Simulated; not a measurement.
**A series of single points on Zr**

System: Zr (I4/mmm, 1 atom in the cell).
Method: DFT LDA, scalar-relativistic, plane waves, PAW, no spin polarisation.

The 9 runs differ only in the geometry, by a strain of the cell at fixed fractional positions. Against run 5, the strain is εyy = η. The structure derives from an entry of the Crystallography Open Database.

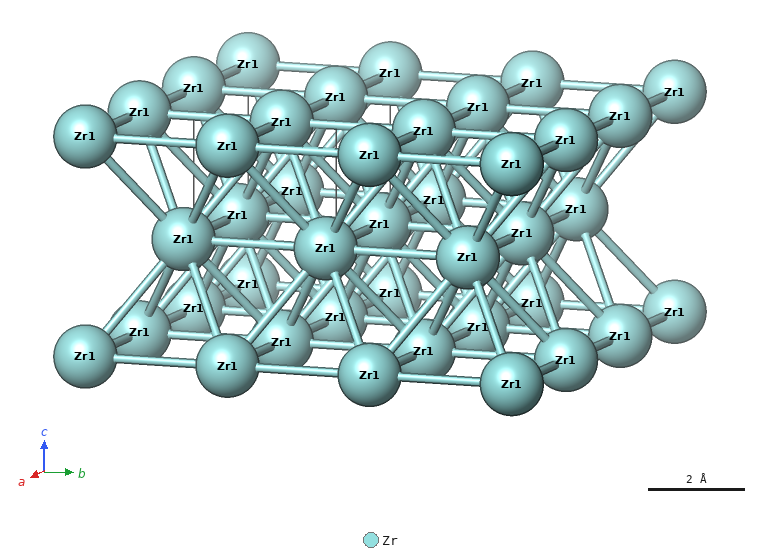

Figure 1. The structure of run 5 (ball-and-stick view of the cell 2 times as large as that of the calculation, set on its symmetry axes, repeated 3 × 3 × 1, seen slightly off an axis; atoms are numbered from 1 in the order of the input).

### Input of run 5
```yaml
crystal:
  lattice:
    - [0.0, 2.3395625, 2.255]
    - [2.255, 0.0, 2.255]
    - [2.255, 2.3395625, 0.0]
  atoms:
    - { symbol: Zr, position: [0.0, 0.0, 0.0] }
basis:
  ecutwfc: 420
kpoints:
  mp_grid: { grid: [18, 18, 18] }
hamiltonian:
  xc: lda
scf:
  occupations: { method: gaussian, width: 0.15 }
output:
  forces: true
  stress: true
  eigenvalues: true
```

Command:
```bash
dft run input.yaml --threads 1 --pin off --max-ram 1228MiB --backend cpu --events-out ev --progress --plain --runs-dir out
```

Lattice vectors (Å) and fractional positions of run 5:
```
   0.000000    2.339562    2.255000
   2.255000    0.000000    2.255000
   2.255000    2.339562    0.000000
Zr  0.000000  0.000000  0.000000
```

Run 7 differs from it as follows:
```diff
-    - [0.0, 2.3395625, 2.255]
+    - [0.0, 2.5086875, 2.255]
-    - [2.255, 2.3395625, 0.0]
+    - [2.255, 2.5086875, 0.0]
```

### Results, with one run withheld

| run | strain parameter η (%) | free energy per atom, from the lowest run given (meV) | pressure (GPa) |
| --- | --- | --- | --- |
| 1 | −18.0723 | 72.08 | 10.44 |
| 2 | −14.4578 | 27.90 | 5.77 |
| 3 | −10.8434 | 2.73 | 1.48 |
| 4 | −7.2289 | 0.00 | −2.34 |
| 5 | 0.0000 | 60.23 | −8.54 |
| 6 | 3.6145 | 118.68 | −10.94 |
| 7 | 7.2289 | ? | ? |
| 8 | 9.0313 | 233.32 | −13.86 |
| 9 | 10.8434 | 277.72 | −14.67 |

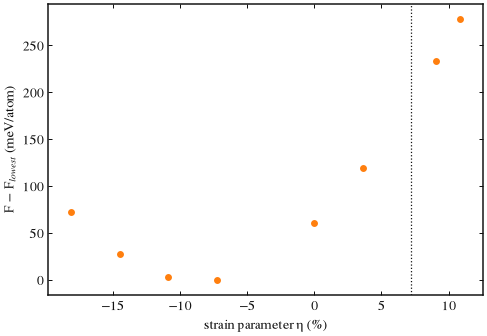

Figure 2. Free energy per atom of the runs given; the dotted line marks run 7.

Estimate the energy of run 7 from the others.

A cubic polynomial in the coordinate, fitted to the 8 runs given, misses them by at most 2.06 meV per atom. With x = η + 3.3892, it reads F = 23.416 + 8.5845 x + 0.73429 x² − 0.0055198 x³ (meV per atom). At run 7 it gives 190.75 meV per atom, and the run itself gives 191.99. The fit has its minimum at η = −8.8931 %.

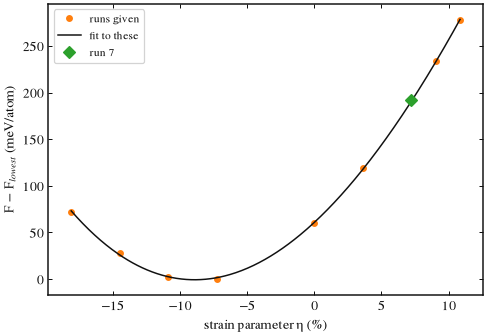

Figure 3. The fit and the withheld run.

### Output, shortened to warnings, some set-up lines, iterations and results (run 7)
```
Basis set: ecut = 420 eV, 501 PW (Γ)
Symmetry: 16 space group operations
k-points: 480 of 5832
Initial density: superposition of atomic densities (neutral atoms: chi_scale 0, normalization atom), corrected by the library's trained network
[...]
SCF iter   1: F=—  HF=-4077.249774 eV  |F-HF|=—  |Δ(HF+E_count)|=         —  Δρ=4.97e-3  dr2=2.81e-3  ethr=1.77e-3  ⟨swp⟩=5.0  Hψ=26977  notcnv=0
SCF iter   2: F=—  HF=-4077.249003 eV  |F-HF|=—  |Δ(HF+E_count)|=   7.70e-4  Δρ=2.83e-3  dr2=8.91e-4  ethr=2.34e-5  ⟨swp⟩=1.0  Hψ=8640  notcnv=0
SCF iter   3: F=—  HF=-4077.248989 eV  |F-HF|=—  |Δ(HF+E_count)|=   1.42e-5  Δρ=3.46e-4  dr2=1.71e-5  ethr=7.43e-6  ⟨swp⟩=2.7  Hψ=7902  notcnv=0
SCF iter   4: F=—  HF=-4077.248985 eV  |F-HF|=—  |Δ(HF+E_count)|=   3.78e-6  Δρ=4.14e-5  dr2=3.39e-7  ethr=1.42e-7  ⟨swp⟩=1.9  Hψ=5470  notcnv=0
SCF iter   5: F=-4077.248985 eV  HF=-4077.248985 eV  |F-HF|=2.17e-8  |Δ(HF+E_count)|=   8.17e-8  Δρ=2.06e-5  dr2=4.01e-8  ethr=2.83e-9  ⟨swp⟩=2.0  Hψ=7680  notcnv=0
SCF iter   6: F=-4077.248985 eV  HF=-4077.248985 eV  |F-HF|=2.71e-9  |Δ(HF+E_count)|=   1.21e-8  Δρ=8.69e-6  dr2=6.62e-9  ethr=3.35e-10  ⟨swp⟩=2.0  Hψ=16799  notcnv=0
SCF 1 converged in 6 iterations: F = -4077.248985 eV  dr2 = 6.62e-9
SCF converged after 6 iterations
Free energy (F): -4077.248985 eV
Harris-Foulkes:  -4077.248985 eV  (|F-HF|=2.71e-9)
Internal energy: -4077.225919 eV  (E = F + TS)
E sigma→0 (E₀):  -4077.237452 eV
Entropy (-TS):   -0.023066 eV (-23.066 meV/atom)
Fermi energy:    12.159238 eV
--- Per-component energies (eV) ---
  E_band       = -117.409890
  E_kinetic    = 330.404792
  E_local      = -675.071187  (includes V_loc(G=0)·N_el)
  E_nonlocal   = 84.660646
  E_hartree    = 207.456263
  E_xc         = -158.981218
  E_vxc        = -188.659793  (∫ρ·V_xc dr)
  E_paw        = -2849.187804  (= ΣΔE_a)
  E_vpaw       = -83.656738  (= ΣTr[D̂ρ^β])
  E_aug_tail   = 0.000023  (compensation charges beyond the density's cutoff)
  E_ewald      = -1016.877834
  E_core_change = 0.370401  (= ΣΔE_core)
  E_smearing   = -0.023066  (= −TS)
  E_closure    = 0.000000  (closes the sum)
  Σ components = -4077.248985   (vs F -4077.248985, Δ=0.00e0)
--- Forces (eV/Å), atoms counted from 1 ---
  atom   1  Zr     0.00000000    -0.00000000     0.00000000
  max |Σ_I F_I| component: 2.47e-32 eV/Å
--- Stress (GPa, compression-positive) ---
      -12.015664       0.000000       0.000000
        0.000000     -14.882822       0.000000
        0.000000       0.000000     -12.015664
  P = ⅓ Tr σ = -12.9714 GPa (-129.714 kbar)
```

Cost: 9 timed runs behind this (LDA single point) took 5.6 to 7.4 s of wall time each (median 6.9 s), on one thread (processor not recorded). The program was a development build.
